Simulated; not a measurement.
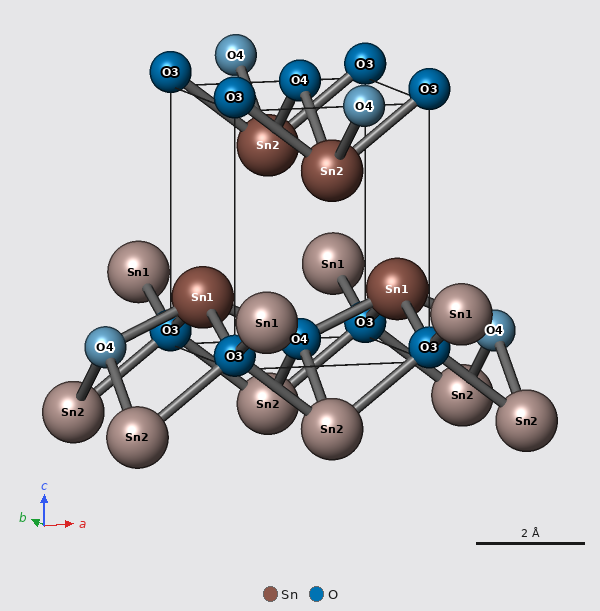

Fig. 1: The structure (ball-and-stick view of the cell of the calculation, seen slightly off an axis; neighbours outside the cell are drawn fainter; atoms are numbered from 1 in the order of the input). An atom can appear more than once, as a periodic image. Near neighbours in the periodic cell (some may lie outside the picture): Sn has 4 O at 2.08 to 2.39 Å; O has 4 Sn at 2.08 to 2.39 Å.

**Mending a single-point calculation on SnO**

System: SnO (P4mm, 4 atoms in the cell).
Method of the first run: DFT, gga, dispersion d3bj, plane waves, PAW.

The structure derives from an entry of the Crystallography Open Database. Text and figures count atoms from 1; the logs count them from 0 in places.

Input, the first run:
```yaml
crystal:
  lattice:
    - [3.802, 0.0, 0.0]
    - [0.0, 3.802, 0.0]
    - [0.0, 0.0, 4.836]
  atoms:
    - { symbol: Sn, position: [0.0, 0.5, 0.2311844236] }
    - { symbol: Sn, position: [0.5, 0.0, 0.7541844236] }
    - { symbol: O, position: [0.0, 0.0, 0.054280397] }
    - { symbol: O, position: [0.5, 0.5, 0.054280397] }
basis:
  ecutwfc: 420
kpoints:
  mp_grid: { grid: [12, 12, 10] }
hamiltonian:
  xc: gga
  dispersion: d3bj
scf:
  occupations: { method: gaussian, width: 0.15 }
  max_iter: 75
output:
  forces: true
  eigenvalues: true
  stress: true
```

Launched with:
```bash
dft run input.yaml --threads 2 --pin off --max-ram 5120MiB --backend cpu --events-out ev --progress --plain --runs-dir out
```

Hardware: 2 threads of Intel Xeon (Granite Rapids), 32 GiB of memory available, shared host.

Output (the first run):
```
Error: YAML parse error: error: line 16 column 7: hamiltonian.xc: unknown variant `gga`, expected one of `lda`, `lda-pw`, `pw92`, `pbe`, `pbesol`, `rpbe`, `revpbe`, `blyp`, `pbe0`, `revpbe0`, `b3lyp`, `b3lyp5`, `hse06`, `wpbeh`, `hiss`, `lc_wpbe`, `cam_b3lyp`, `hf`, `r2scan`, `r2scanh`, `r2scan0`, `r2scan50`
  --> <input>:16:7
   |
14 |   mp_grid: { grid: [12, 12, 10] }
15 | hamiltonian:
16 |   xc: gga
   |       ^ hamiltonian.xc: unknown variant `gga`, expected one of `lda`, `lda-pw`, `pw92`, `pbe`, `pbesol`, `rpbe`, `revpbe`, `blyp`, `pbe0`, `revpbe0`, `b3lyp`, `b3lyp5`, `hse06`, `wpbeh`, `hiss`, `lc_wpbe`, `cam_b3lyp`, `hf`, `r2scan`, `r2scanh`, `r2scan0`, `r2scan50`
17 |   dispersion: d3bj
18 | scf:
   |
```

**Diagnose this run and give a change of the input that cures it.**

This input holds a deliberate fault: an unknown functional (`hamiltonian.xc`). The program refused the input: “YAML parse error: error: line 16 column 7: hamiltonian.xc: unknown variant `gga`, expected one of `lda`, `lda-pw`, `pw92`, `pbe`, `pbesol`, `rpbe`, `revpbe`, `blyp`, `pbe0`, `revpbe0`, `b3lyp`, `b3lyp5`, `hse06`, `wpbeh`, `hiss`, `lc_wpbe`, `cam_b3lyp`, `hf`, `r2scan`, `r2scanh`, `r2scan0`, `r2scan50` --> …”

A run of the same system that converges differs from this input as follows (lines with − go, lines with + come):
```diff
-  xc: gga
+  xc: pbe
-  max_iter: 75
```

Output, shortened to warnings, some set-up lines, iterations and results (the second run):
```
Basis set: ecut = 420 eV, 1361 PW (Γ), exchange–correlation on 54×54×72 points (8 copies of the dense FFT grid, shifted against one another)
Symmetry: 8 space group operations
k-points: 168 of 1440 (time reversal used)
Initial density: superposition of atomic densities (neutral atoms: chi_scale 0, normalization atom), corrected by the library's trained network
[...]
SCF iter   1: F=—  HF=-13183.692600 eV  |F-HF|=—  |Δ(HF+E_count)|=         —  Δρ=2.70e-3  dr2=4.21e-3  ethr=1.77e-3  ⟨swp⟩=5.7  Hψ=18398  notcnv=0
SCF iter   2: F=—  HF=-13183.691908 eV  |F-HF|=—  |Δ(HF+E_count)|=   6.92e-4  Δρ=1.48e-3  dr2=1.24e-3  ethr=1.05e-5  ⟨swp⟩=2.1  Hψ=7738  notcnv=0
SCF iter   3: F=—  HF=-13183.692180 eV  |F-HF|=—  |Δ(HF+E_count)|=   2.72e-4  Δρ=4.65e-4  dr2=2.26e-4  ethr=3.10e-6  ⟨swp⟩=2.7  Hψ=6295  notcnv=0
SCF iter   4: F=—  HF=-13183.692206 eV  |F-HF|=—  |Δ(HF+E_count)|=   2.52e-5  Δρ=1.70e-4  dr2=2.41e-5  ethr=5.66e-7  ⟨swp⟩=2.0  Hψ=5286  notcnv=0
SCF iter   5: F=—  HF=-13183.692199 eV  |F-HF|=—  |Δ(HF+E_count)|=   6.46e-6  Δρ=7.67e-5  dr2=4.17e-6  ethr=6.02e-8  ⟨swp⟩=2.7  Hψ=6861  notcnv=0
SCF iter   6: F=—  HF=-13183.692198 eV  |F-HF|=—  |Δ(HF+E_count)|=   7.32e-7  Δρ=2.23e-5  dr2=5.42e-7  ethr=1.04e-8  ⟨swp⟩=2.0  Hψ=7145  notcnv=0
SCF iter   7: F=-13183.692198 eV  HF=-13183.692198 eV  |F-HF|=1.73e-8  |Δ(HF+E_count)|=   1.31e-7  Δρ=7.69e-6  dr2=6.78e-8  ethr=2.50e-10  ⟨swp⟩=6.2  Hψ=17593  notcnv=0
SCF 1 converged in 7 iterations: F = -13183.692198 eV  dr2 = 6.78e-8
SCF converged after 7 iterations
Free energy (F): -13183.692198 eV
Harris-Foulkes:  -13183.692198 eV  (|F-HF|=1.73e-8)
Internal energy: -13183.689579 eV  (E = F + TS)
E sigma→0 (E₀):  -13183.690889 eV
Entropy (-TS):   -0.002619 eV (-0.655 meV/atom)
Fermi energy:    10.085254 eV
--- Per-component energies (eV) ---
  E_band       = -184.884453
  E_kinetic    = 725.524863
  E_local      = -2672.358645  (includes V_loc(G=0)·N_el)
  E_nonlocal   = 32.656074
  E_hartree    = 1447.002789
  E_xc         = -912.784546
  E_vxc        = -380.528675  (∫ρ·V_xc dr)
  E_paw        = -8590.502763  (= ΣΔE_a)
  E_vpaw       = -784.182649  (= ΣTr[D̂ρ^β])
  E_aug_tail   = 0.004865  (compensation charges beyond the density's cutoff)
  E_ewald      = -3212.290493
  E_disp       = -0.941724  (pairwise vdW)
  E_smearing   = -0.002619  (= −TS)
  E_closure    = -0.000000  (closes the sum)
  Σ components = -13183.692198   (vs F -13183.692198, Δ=0.00e0)
--- Forces (eV/Å), atoms counted from 1 ---
  atom   1  Sn    -0.00000000     0.00000000     2.88918924
  atom   2  Sn     0.00000000     0.00000000     0.91737094
  atom   3  O      0.00000000     0.00000000    -1.90332055
  atom   4  O      0.00000000     0.00000000    -1.90332055
  max |Σ_I F_I| component: 8.09e-5 eV/Å
--- Stress (GPa, compression-positive) ---
        5.813591       0.000000       0.000000
        0.000000       5.813591       0.000000
        0.000000       0.000000       0.129636
  P = ⅓ Tr σ = 3.9189 GPa (39.189 kbar)
```

The two runs side by side:

| quantity | the first run | the second run |
| --- | --- | --- |
| outcome | refused | converged |
| free energy per atom (eV) | – | −3295.9230 |
| gap on the mesh (eV) | – | 0.00 |
| pressure (GPa) | – | 3.92 |
| volume per atom (Å³) | – | 17.48 |
| largest force (eV/Å) | – | 2.889 |
| SCF iterations | – | 7 |
| irreducible k-points | – | 168 |
| plane waves at Γ | – | 1361 |
